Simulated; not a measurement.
**Zr: geometry relaxation (part 1 of 2)**

- system: Zr (slab, 16 atoms in the cell)
- method: DFT PBE+D3(BJ), scalar-relativistic, plane waves, PAW, no spin polarisation

The structure derives from an entry of the Crystallography Open Database. The input holds or restrains some coordinates. It belongs to a series of runs on one base structure; here: clean slab, lower planes held.

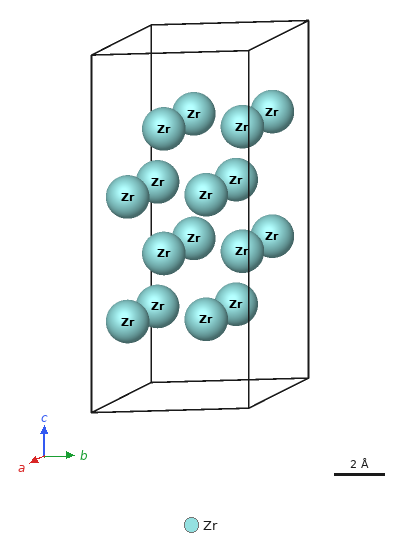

Figure 1. The structure as given in the input (spheres-only view of the cell of the calculation, with the vacuum cut short, seen slightly off an axis). An atom can appear more than once, as a periodic image.

Summary:

```json
{"quantity": "outcome", "value": "converged under the restraints of the input"}
{"quantity": "electrons treated", "value": "192"}
{"quantity": "free energy", "value": "−66940.6729 eV"}
{"quantity": "work function, top face", "value": "4.25 eV"}
{"quantity": "work function, bottom face", "value": "4.23 eV"}
{"quantity": "Fermi energy", "value": "4.005 eV"}
{"quantity": "gap on the k-point mesh", "value": "none (metallic)"}
{"quantity": "final volume", "value": "831.87 Å³"}
{"quantity": "work function (upper face)", "value": "4.25 eV"}
{"quantity": "largest force (length of the vector) at the end, held atoms and coordinates included", "value": "0.441 eV/Å"}
{"quantity": "hardware", "value": "4 threads of Intel Xeon @ 2.70GHz, 189 GiB of memory available, shared host"}
{"quantity": "wall time", "value": "69 s (CPU time 3.6 min)"}
{"quantity": "peak memory", "value": "1.8 GiB"}
```

Remarks:

The program warns: the exchange-correlation potential is rough where the density is thin.

Input file:
```yaml
crystal:
  lattice:
    - [6.3710095762, 0.0, 0.0]
    - [-3.1855047881, 5.5174561408, 0.0]
    - [0.0, 0.0, 23.6651285392]
  atoms:
    - { symbol: Zr, position: [0.3333333333, 0.1666666667, 0.3380501393] }
    - { symbol: Zr, position: [0.3333333333, 0.6666666667, 0.3380501393] }
    - { symbol: Zr, position: [0.8333333333, 0.1666666667, 0.3380501393] }
    - { symbol: Zr, position: [0.8333333333, 0.6666666667, 0.3380501393] }
    - { symbol: Zr, position: [0.1666666667, 0.3333333333, 0.4460167131] }
    - { symbol: Zr, position: [0.1666666667, 0.8333333333, 0.4460167131] }
    - { symbol: Zr, position: [0.6666666667, 0.3333333333, 0.4460167131] }
    - { symbol: Zr, position: [0.6666666667, 0.8333333333, 0.4460167131] }
    - { symbol: Zr, position: [0.3333333333, 0.1666666667, 0.5539832869] }
    - { symbol: Zr, position: [0.3333333333, 0.6666666667, 0.5539832869] }
    - { symbol: Zr, position: [0.8333333333, 0.1666666667, 0.5539832869] }
    - { symbol: Zr, position: [0.8333333333, 0.6666666667, 0.5539832869] }
    - { symbol: Zr, position: [0.1666666667, 0.3333333333, 0.6619498607] }
    - { symbol: Zr, position: [0.1666666667, 0.8333333333, 0.6619498607] }
    - { symbol: Zr, position: [0.6666666667, 0.3333333333, 0.6619498607] }
    - { symbol: Zr, position: [0.6666666667, 0.8333333333, 0.6619498607] }
basis:
  ecutwfc: 420
kpoints:
  mp_grid: { grid: [4, 4, 1] }
hamiltonian:
  xc: pbe
  dispersion: d3bj
scf:
  occupations: { method: gaussian, width: 0.1 }
output:
  forces: true
  eigenvalues: true
  write_density: true
  write_potential: true
  elf: true
  volumetric_format: npy
relax:
  adjacent_minimum: "off"
  f_tol: 0.03
  max_steps: 70
  constraints: [{ sites: [0, 1, 2, 3, 4, 5, 6, 7] }]
efield:
  axis: 3
  dipole_correction: true
  ramp_width: 0.04
```

Command:
```bash
dft run input.yaml --threads 4 --pin off --max-ram 10240MiB --backend cpu --events-out ev --progress --plain --runs-dir out
```

Log:
```
Engine: dft, x86_64-unknown-linux-gnu
Pseudopotentials: kind: paw
Pseudopotential: Zr, paw, valence charge 12, recommended cutoff 420 eV (normal), Zr.paw
Functional definition: PBE
  parameter kappa = 0.804
  parameter beta = 0.06672455060314922
  exchange = pbe_x(kappa = kappa, mu = beta*pi^2/3)
  correlation = pbe_c(beta = beta)
Crystal: 16 atoms, lattice volume = 831.871 Å³
Basis set: ecut = 420 eV, 16315 PW (Γ), exchange–correlation on 90×90×320 points (8 copies of the dense FFT grid, shifted against one another)
Bands: 116, of which v1, the nominal top of the filled ones, is band 96 counted from 1 (95 counted from 0)
Symmetry: 24 space group operations
k-points: 4 of 16 (time reversal used)
Non-local potential: Zr, projectors of the file, l = 0: 3, l = 1: 2, l = 2: 2, l = 3: 2
PAW form: soft (Blöchl's): semilocal exchange-correlation on the pseudo side does not see the compensation charge
PAW one-centre angular grid: Zr, 590 points (default); XC on 64 Gauss nodes
Initial density: superposition of atomic densities (neutral atoms: chi_scale 0, normalization atom), corrected by the library's trained network
Initial wavefunctions: pseudopotential atomic-orbital guess
Functional: x = pbe(κ = 0.804, μ = 0.2195149727645171), c = pbe(β = 0.06672455060314922)
SCF iter   1: F=—  HF=-66940.631448 eV  |F-HF|=—  |Δ(HF+E_count)|=         —  Δρ=5.92e-3  dr2=3.52e0  ethr=1.77e-3  p=0.000 e·Å  D=6.82e-14 V/Å  ΔV_dip=-0.00 eV  dr2_dipole=2.61e-7  V_vac-E_F(+/−)=4.30/4.30 eV  ⟨swp⟩=8.8  Hψ=2212  notcnv=0
efield: sawtooth ramp at fractional position 0.9800 (placed from the atoms, in the widest stretch of the axis that holds none; the zero of the levels goes with the place), width 0.0400; the density the first Hamiltonian is built on has a dipole p = 0.000 e·Å; the dipole correction subtracts the counter field D = 6.82e-14 V/Å, which shifts the + side's vacuum level by -0.00 eV against the − side's; the planar-averaged density in the ramp window peaks in size at 4.4e-5 e/Å³
preconditioner: auto → LDOS  [metal: Δε(μ)=0.091 eV  Ē_g=2.310 eV  σ=0.100 eV  W_gap=0.45  n_scr=136 (ndim 8)  ℏωp=10.3 eV  f_vac=0.486  D(μ)=23.32/eV (n_scr^D=160)  β→1.0]
SCF iter   2: F=—  HF=-66940.558524 eV  |F-HF|=—  |Δ(HF+E_count)|=   7.29e-2  Δρ=2.40e-3  dr2=5.91e-1  ethr=1.77e-3  p=-0.000 e·Å  D=-2.10e-5 V/Å  ΔV_dip=0.00 eV  dr2_dipole=4.95e-9  V_vac-E_F(+/−)=4.24/4.24 eV  ⟨swp⟩=1.5  Hψ=551  notcnv=0  defer=4
SCF iter   3: F=—  HF=-66940.545382 eV  |F-HF|=—  |Δ(HF+E_count)|=   1.31e-2  Δρ=4.46e-4  dr2=4.85e-3  ethr=3.08e-4  p=-0.000 e·Å  D=-1.49e-5 V/Å  ΔV_dip=0.00 eV  dr2_dipole=1.11e-7  V_vac-E_F(+/−)=4.26/4.26 eV  ⟨swp⟩=1.8  Hψ=448  notcnv=0  defer=14
SCF iter   4: F=—  HF=-66940.546681 eV  |F-HF|=—  |Δ(HF+E_count)|=   1.30e-3  Δρ=1.56e-4  dr2=1.12e-3  ethr=2.52e-6  p=-0.000 e·Å  D=-7.00e-6 V/Å  ΔV_dip=0.00 eV  dr2_dipole=5.05e-8  V_vac-E_F(+/−)=4.26/4.26 eV  ⟨swp⟩=2.5  Hψ=619  notcnv=0  defer=6
SCF iter   5: F=—  HF=-66940.546689 eV  |F-HF|=—  |Δ(HF+E_count)|=   8.12e-6  Δρ=4.12e-5  dr2=2.30e-5  ethr=5.84e-7  p=-0.000 e·Å  D=-3.17e-6 V/Å  ΔV_dip=0.00 eV  dr2_dipole=1.69e-9  V_vac-E_F(+/−)=4.25/4.25 eV  ⟨swp⟩=2.0  Hψ=484  notcnv=0  defer=6
SCF iter   6: F=-66940.546683 eV  HF=-66940.546695 eV  |F-HF|=1.17e-5  |Δ(HF+E_count)|=   6.00e-6  Δρ=1.62e-5  dr2=1.43e-5  ethr=1.17e-8  p=-0.000 e·Å  D=-1.42e-6 V/Å  ΔV_dip=0.00 eV  dr2_dipole=2.04e-12  V_vac-E_F(+/−)=4.25/4.25 eV  ⟨swp⟩=23.5  Hψ=4668  notcnv=0
SCF 1 converged in 6 iterations: F = -66940.546683 eV  dr2 = 1.43e-5
  greatest PAW one-centre occupation: 0.996 electrons in one spin orbital (limit 2), on the Zr atom at site 15 (counted from 0), in its partial waves of l = 0
relax step   1: F+E_penalty+E_count = -66940.54668329 eV  Δ(F+E_penalty+E_count) = +0.000e0 eV  max|allowed force component| = 5.788e-1 eV/Å  Δτ_max = 0.0000 Å  (6 SCF iters, dr2 threshold 2.25e-5 eV, accepted)
Initial density: handed on by an earlier stage of this run
Initial wavefunctions: those handed on with the density
SCF iter   1: F=—  HF=-66941.021440 eV  |F-HF|=—  |Δ(HF+E_count)|=         —  Δρ=8.36e-3  dr2=8.90e0  ethr=3.10e-3  p=-0.000 e·Å  D=-1.44e-6 V/Å  ΔV_dip=0.00 eV  dr2_dipole=1.33e0  V_vac-E_F(+/−)=4.23/4.23 eV  ⟨swp⟩=3.8  Hψ=901  notcnv=1  defer=17
efield: sawtooth ramp at fractional position 0.9800 (handed on by an earlier solve), width 0.0400; the density the first Hamiltonian is built on has a dipole p = -0.000 e·Å; the dipole correction subtracts the counter field D = -1.44e-6 V/Å, which shifts the + side's vacuum level by +0.00 eV against the − side's; the planar-averaged density in the ramp window peaks in size at 7.3e-7 e/Å³
preconditioner: auto → LDOS  [metal: Δε(μ)=0.019 eV  Ē_g=2.354 eV  σ=0.100 eV  W_gap=0.11  n_scr=136 (ndim 8)  ℏωp=10.3 eV  f_vac=0.489  D(μ)=27.30/eV (n_scr^D=228)  β→1.0]
SCF iter   2: F=—  HF=-66940.667074 eV  |F-HF|=—  |Δ(HF+E_count)|=   3.54e-1  Δρ=4.38e-3  dr2=7.76e-1  ethr=3.10e-3  p=0.019 e·Å  D=4.06e-3 V/Å  ΔV_dip=-0.10 eV  dr2_dipole=1.72e-1  V_vac-E_F(+/−)=4.10/4.20 eV  ⟨swp⟩=2.0  Hψ=706  notcnv=0  defer=27
SCF iter   3: F=—  HF=-66940.620203 eV  |F-HF|=—  |Δ(HF+E_count)|=   4.69e-2  Δρ=2.59e-3  dr2=3.98e-1  ethr=4.04e-4  p=0.001 e·Å  D=1.40e-4 V/Å  ΔV_dip=-0.00 eV  dr2_dipole=7.73e-2  V_vac-E_F(+/−)=4.21/4.22 eV  ⟨swp⟩=2.2  Hψ=807  notcnv=0  defer=29
SCF iter   4: F=—  HF=-66940.582226 eV  |F-HF|=—  |Δ(HF+E_count)|=   3.80e-2  Δρ=5.16e-4  dr2=3.21e-2  ethr=2.07e-4  p=-0.001 e·Å  D=-2.14e-4 V/Å  ΔV_dip=0.01 eV  dr2_dipole=1.32e-2  V_vac-E_F(+/−)=4.21/4.20 eV  ⟨swp⟩=2.0  Hψ=546  notcnv=0  defer=29
SCF iter   5: F=—  HF=-66940.580778 eV  |F-HF|=—  |Δ(HF+E_count)|=   1.45e-3  Δρ=1.40e-4  dr2=7.93e-4  ethr=1.67e-5  p=-0.003 e·Å  D=-7.42e-4 V/Å  ΔV_dip=0.02 eV  dr2_dipole=5.00e-5  V_vac-E_F(+/−)=4.21/4.20 eV  ⟨swp⟩=1.8  Hψ=525  notcnv=0  defer=29
SCF iter   6: F=—  HF=-66940.580152 eV  |F-HF|=—  |Δ(HF+E_count)|=   6.25e-4  Δρ=3.51e-5  dr2=2.34e-5  ethr=4.13e-7  p=-0.004 e·Å  D=-7.87e-4 V/Å  ΔV_dip=0.02 eV  dr2_dipole=1.97e-8  V_vac-E_F(+/−)=4.22/4.20 eV  ⟨swp⟩=2.5  Hψ=754  notcnv=0  defer=29
SCF iter   7: F=-66940.580155 eV  HF=-66940.580157 eV  |F-HF|=2.66e-6  |Δ(HF+E_count)|=   4.94e-6  Δρ=1.22e-5  dr2=3.23e-6  ethr=1.09e-8  p=-0.004 e·Å  D=-8.08e-4 V/Å  ΔV_dip=0.02 eV  dr2_dipole=1.29e-6  V_vac-E_F(+/−)=4.22/4.20 eV  ⟨swp⟩=24.0  Hψ=4738  notcnv=0
SCF 2 converged in 7 iterations: F = -66940.580155 eV  dr2 = 3.23e-6
  Residual-converged pass: ⟨swp⟩=1.2  Hψ=551  notcnv=0  max |occ|·‖R‖ = 6.3e-9 eV (tolerance 1.0e-8 eV)  dr2=3.23e-6  dr2_onsite=1.11e-8  max |Δocc| = 7.0e-10
relax step   2: F+E_penalty+E_count = -66940.58015477 eV  Δ(F+E_penalty+E_count) = -3.347e-2 eV  max|allowed force component| = 5.738e-1 eV/Å  Δτ_max = 0.1474 Å  (7 SCF iters, dr2 threshold 2.09e-5 eV, accepted)
iter 1 solved again at ethr=1.29e-3 eV; its pass at ethr=3.10e-3 eV (dr2=2.47e0 eV) is discarded
SCF iter   1: F=—  HF=-66940.773311 eV  |F-HF|=—  |Δ(HF+E_count)|=         —  Δρ=3.96e-3  dr2=2.31e0  ethr=1.29e-3  p=-0.004 e·Å  D=-8.08e-4 V/Å  ΔV_dip=0.02 eV  dr2_dipole=5.94e-1  V_vac-E_F(+/−)=4.22/4.20 eV  ⟨swp⟩=1.0  Hψ=1308  notcnv=0  defer=25
efield: sawtooth ramp at fractional position 0.9800 (handed on by an earlier solve), width 0.0400; the density the first Hamiltonian is built on has a dipole p = -0.004 e·Å; the dipole correction subtracts the counter field D = -8.08e-4 V/Å, which shifts the + side's vacuum level by +0.02 eV against the − side's; the planar-averaged density in the ramp window peaks in size at 6.3e-7 e/Å³
preconditioner: auto → LDOS  [metal: Δε(μ)=0.068 eV  Ē_g=2.323 eV  σ=0.100 eV  W_gap=0.36  n_scr=136 (ndim 8)  ℏωp=10.3 eV  f_vac=0.486  D(μ)=25.77/eV (n_scr^D=190)  β→1.0]
SCF iter   2: F=—  HF=-66940.698412 eV  |F-HF|=—  |Δ(HF+E_count)|=   7.49e-2  Δρ=2.38e-3  dr2=2.32e-1  ethr=1.20e-3  p=-0.006 e·Å  D=-1.37e-3 V/Å  ΔV_dip=0.03 eV  dr2_dipole=4.66e-4  V_vac-E_F(+/−)=4.27/4.24 eV  ⟨swp⟩=2.2  Hψ=608  notcnv=0  defer=25
SCF iter   3: F=—  HF=-66940.676546 eV  |F-HF|=—  |Δ(HF+E_count)|=   2.19e-2  Δρ=8.51e-4  dr2=3.66e-2  ethr=1.21e-4  p=-0.002 e·Å  D=-3.71e-4 V/Å  ΔV_dip=0.01 eV  dr2_dipole=3.38e-3  V_vac-E_F(+/−)=4.23/4.22 eV  ⟨swp⟩=2.2  Hψ=715  notcnv=0  defer=25
SCF iter   4: F=—  HF=-66940.672730 eV  |F-HF|=—  |Δ(HF+E_count)|=   3.82e-3  Δρ=1.58e-4  dr2=1.50e-3  ethr=1.91e-5  p=-0.002 e·Å  D=-4.78e-4 V/Å  ΔV_dip=0.01 eV  dr2_dipole=2.54e-4  V_vac-E_F(+/−)=4.24/4.23 eV  ⟨swp⟩=2.0  Hψ=570  notcnv=0  defer=25
SCF iter   5: F=—  HF=-66940.672279 eV  |F-HF|=—  |Δ(HF+E_count)|=   4.51e-4  Δρ=5.19e-5  dr2=7.30e-5  ethr=7.79e-7  p=-0.003 e·Å  D=-5.47e-4 V/Å  ΔV_dip=0.01 eV  dr2_dipole=7.35e-6  V_vac-E_F(+/−)=4.24/4.23 eV  ⟨swp⟩=2.0  Hψ=678  notcnv=0  defer=27
SCF iter   6: F=-66940.672278 eV  HF=-66940.672282 eV  |F-HF|=3.78e-6  |Δ(HF+E_count)|=   2.93e-6  Δρ=1.48e-5  dr2=6.43e-6  ethr=1.07e-8  p=-0.003 e·Å  D=-5.85e-4 V/Å  ΔV_dip=0.01 eV  dr2_dipole=7.28e-7  V_vac-E_F(+/−)=4.24/4.23 eV  ⟨swp⟩=24.5  Hψ=5132  notcnv=0
SCF 3 converged in 6 iterations: F = -66940.672278 eV  dr2 = 6.43e-6
relax step   3: F+E_penalty+E_count = -66940.67227821 eV  Δ(F+E_penalty+E_count) = -9.212e-2 eV  max|allowed force component| = 3.679e-2 eV/Å  Δτ_max = 0.0687 Å  (6 SCF iters, dr2 threshold 2.06e-5 eV, accepted)
SCF iter   1: F=—  HF=-66940.673791 eV  |F-HF|=—  |Δ(HF+E_count)|=         —  Δρ=3.12e-4  dr2=8.50e-3  ethr=1.25e-4  p=-0.003 e·Å  D=-5.85e-4 V/Å  ΔV_dip=0.01 eV  dr2_dipole=1.44e-4  V_vac-E_F(+/−)=4.24/4.23 eV  ⟨swp⟩=1.8  Hψ=582  notcnv=0  defer=5
efield: sawtooth ramp at fractional position 0.9800 (handed on by an earlier solve), width 0.0400; the density the first Hamiltonian is built on has a dipole p = -0.003 e·Å; the dipole correction subtracts the counter field D = -5.85e-4 V/Å, which shifts the + side's vacuum level by +0.01 eV against the − side's; the planar-averaged density in the ramp window peaks in size at 5.9e-7 e/Å³
preconditioner: auto → LDOS  [metal: Δε(μ)=0.062 eV  Ē_g=2.325 eV  σ=0.100 eV  W_gap=0.33  n_scr=136 (ndim 8)  ℏωp=10.3 eV  f_vac=0.487  D(μ)=26.18/eV (n_scr^D=202)  β→1.0]
SCF iter   2: F=—  HF=-66940.673447 eV  |F-HF|=—  |Δ(HF+E_count)|=   3.44e-4  Δρ=1.88e-4  dr2=2.49e-3  ethr=4.43e-6  p=-0.002 e·Å  D=-4.50e-4 V/Å  ΔV_dip=0.01 eV  dr2_dipole=2.16e-4  V_vac-E_F(+/−)=4.24/4.23 eV  ⟨swp⟩=2.0  Hψ=656  notcnv=0  defer=5
SCF iter   3: F=—  HF=-66940.673340 eV  |F-HF|=—  |Δ(HF+E_count)|=   1.07e-4  Δρ=5.57e-5  dr2=1.31e-4  ethr=1.30e-6  p=-0.003 e·Å  D=-5.47e-4 V/Å  ΔV_dip=0.01 eV  dr2_dipole=2.19e-5  V_vac-E_F(+/−)=4.24/4.23 eV  ⟨swp⟩=2.0  Hψ=560  notcnv=0  defer=5
SCF iter   4: F=—  HF=-66940.673331 eV  |F-HF|=—  |Δ(HF+E_count)|=   9.34e-6  Δρ=1.78e-5  dr2=1.01e-5  ethr=6.84e-8  p=-0.003 e·Å  D=-5.64e-4 V/Å  ΔV_dip=0.01 eV  dr2_dipole=8.57e-7  V_vac-E_F(+/−)=4.24/4.23 eV  ⟨swp⟩=2.5  Hψ=756  notcnv=0  defer=5
SCF iter   5: F=—  HF=-66940.672920 eV  |F-HF|=—  |Δ(HF+E_count)|=   4.11e-4  Δρ=4.71e-6  dr2=9.55e-7  ethr=5.25e-9  p=-0.003 e·Å  D=-5.90e-4 V/Å  ΔV_dip=0.01 eV  dr2_dipole=5.58e-8  V_vac-E_F(+/−)=4.24/4.23 eV  ⟨swp⟩=2.8  Hψ=730  notcnv=0  defer=5
SCF iter   6: F=—  HF=-66940.672920 eV  |F-HF|=—  |Δ(HF+E_count)|=   1.32e-7  Δρ=1.76e-6  dr2=1.52e-7  ethr=5.21e-11  p=-0.003 e·Å  D=-6.13e-4 V/Å  ΔV_dip=0.01 eV  dr2_dipole=8.37e-10  V_vac-E_F(+/−)=4.24/4.23 eV  ⟨swp⟩=18.5  Hψ=3850  notcnv=0
SCF iter   7: F=-66940.672920 eV  HF=-66940.672920 eV  |F-HF|=1.56e-8  |Δ(HF+E_count)|=   4.18e-9  Δρ=8.47e-7  dr2=2.02e-8  ethr=5.21e-11  p=-0.003 e·Å  D=-6.35e-4 V/Å  ΔV_dip=0.02 eV  dr2_dipole=6.13e-9  V_vac-E_F(+/−)=4.24/4.23 eV  ⟨swp⟩=10.5  Hψ=3061  notcnv=0
SCF 4 converged in 7 iterations: F = -66940.672920 eV  dr2 = 2.02e-8
relax step   4: F+E_penalty+E_count = -66940.67291981 eV  Δ(F+E_penalty+E_count) = -6.416e-4 eV  max|allowed force component| = 3.886e-3 eV/Å  Δτ_max = 0.0076 Å  (7 SCF iters, accepted)
```

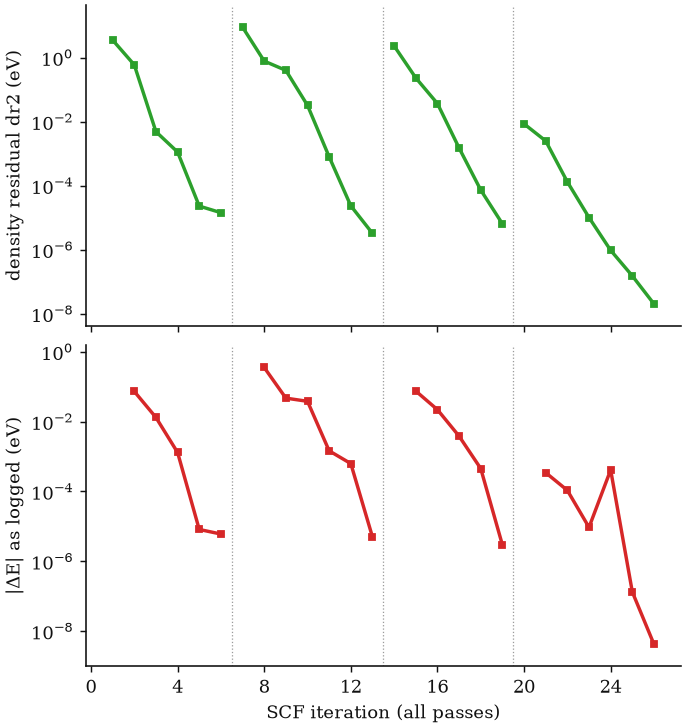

Figure 2. Convergence of the self-consistent field: density residual dr2 and size of the energy change against the SCF iteration. The dotted lines part the SCF passes of the relaxation: geometry steps, rejected trials and re-solves on a re-selected basis. The passes take 6, 7, 6 and 7 iterations.

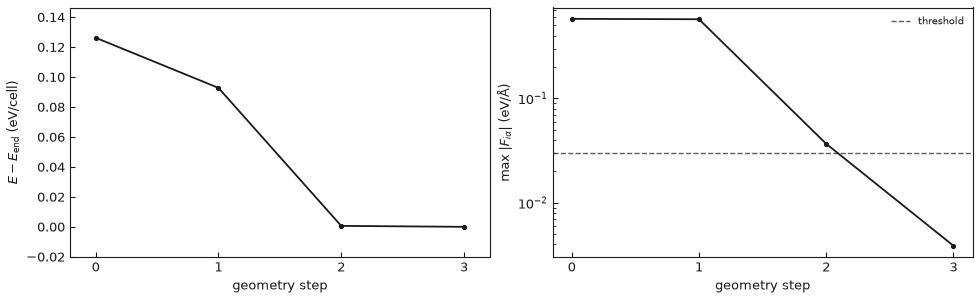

Figure 3. Progress of the restrained relaxation, step by step (the first geometry is step 0 here and step 1 in the log).

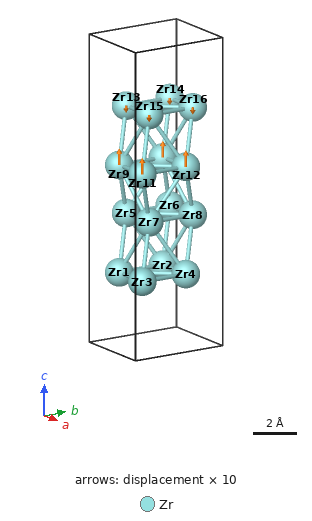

Figure 4. The starting structure with the displacements as orange arrows, magnified 10 times (ball-and-stick view of the cell of the calculation, with the vacuum cut short, seen slightly off an axis). The largest moves, 0.079 Å, are those of Zr9, Zr10, Zr11 and Zr12. The lattice vectors keep their values. Among the contacts that change: Zr10–Zr13 3.148 → 3.056 Å, Zr5–Zr10 3.148 → 3.213 Å. The energy falls by 0.126 eV per cell of the calculation in 3 geometry steps. The largest force component left free by the constraints goes from 0.58 to 0.0039 eV/Å. (Atoms are counted from 1 in the order of the input.)
